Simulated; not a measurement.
Given this structure:

```
W S
1.0
     3.18798    0.00000    0.00000
    -1.59399    2.76087    0.00000
     0.00000    0.00000   37.80560
W S
4 8
Direct
  0.66667 0.33333 0.40220
  0.66667 0.33333 0.79416
  0.33333 0.66667 0.20584
  0.33333 0.66667 0.59780
  0.66667 0.33333 0.16429
  0.66667 0.33333 0.55625
  0.33333 0.66667 0.36065
  0.33333 0.66667 0.75260
  0.66667 0.33333 0.24740
  0.66667 0.33333 0.63935
  0.33333 0.66667 0.44375
  0.33333 0.66667 0.83571
```

Work out the structure from the coordinates.

Answer. Formula: WS2. With Z = 4, the cell contains 4 W, 8 S. The polyhedra are WS6 trigonal prisms; they share edges. W bonds to six S in a trigonal prismatic arrangement at 2.42 Å. Around each S lie three W in a trigonal pyramidal arrangement at 2.42 Å. Some metal-metal contacts may not be counted. The contacts within bonding distance build WS2 layers parallel to (001).

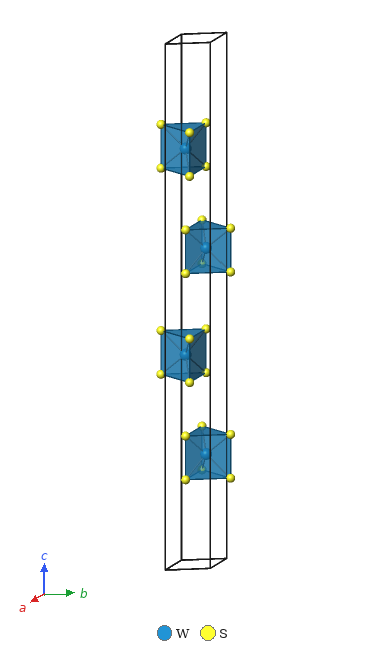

Polyhedral model, viewed slightly off an axis. The frame is the simulation cell; atoms at its boundary are shown with their periodic copies. Some neighbours outside the box are added. Colours: tungsten blue, sulfur yellow.

The initial geometry was a structure listed in the Materials Project. It is drawn as it came out of a relaxation with DFT PBE, scalar-relativistic, plane waves, PAW.

A run of the PBE cell relaxation behind this (12 atoms in its input) took 97 s of wall time on 4 threads of Intel Xeon Platinum 8375C (Ice Lake), with a peak memory of 1.1 GiB. Launch command: `dft run input.yaml --threads 4 --pin off --max-ram 10240MiB --backend cpu --events-out ev --progress --plain --runs-dir out`. The host was shared with other jobs. The program was a development build.
